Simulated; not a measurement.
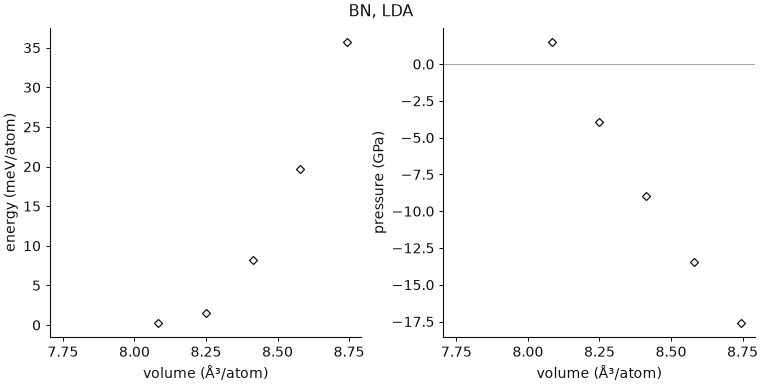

Plotted: energy and pressure against volume for BN, space group P1 (No. 1).

Cell as given: a = 2.508 Å, b = 2.508 Å, c = 3.274 Å, α = 101.11°, β = 101.11°, γ = 119.81°; 2 atoms.

How it was computed, with an electronic-structure code: plane-wave DFT, no spin polarisation; energies at scaled volumes of the given cell, shape and fractions fixed, counted from the fit's minimum, third-order Birch-Murnaghan fit. Level: LDA.

k mesh 13×13×9; occupations Fermi–Dirac; smearing width 0.05 eV; potentials built-in PAW; wave cutoff 420 eV; density cutoff 1680 eV.

The points at volume 7.7537 Å³/atom and 7.9187 Å³/atom are left out of the plot. What values does the calculation give there?

| volume (Å³/atom) | energy (meV/atom) | pressure (GPa) |
| --- | --- | --- |
| 7.7537 | 15.90 | 14.11 |
| 7.9187 | 4.83 | 7.52 |

Keep in mind: the atomic fractions, and in a volume scan the shape, are frozen while scaling, which makes layered, chain and framework solids too stiff.

Time and hardware: a run of the LDA equation of state behind this (2 atoms in its input) took 85 s of wall time on one thread of Intel Xeon at 2.3 GHz. The host was shared, and the program was a development build.
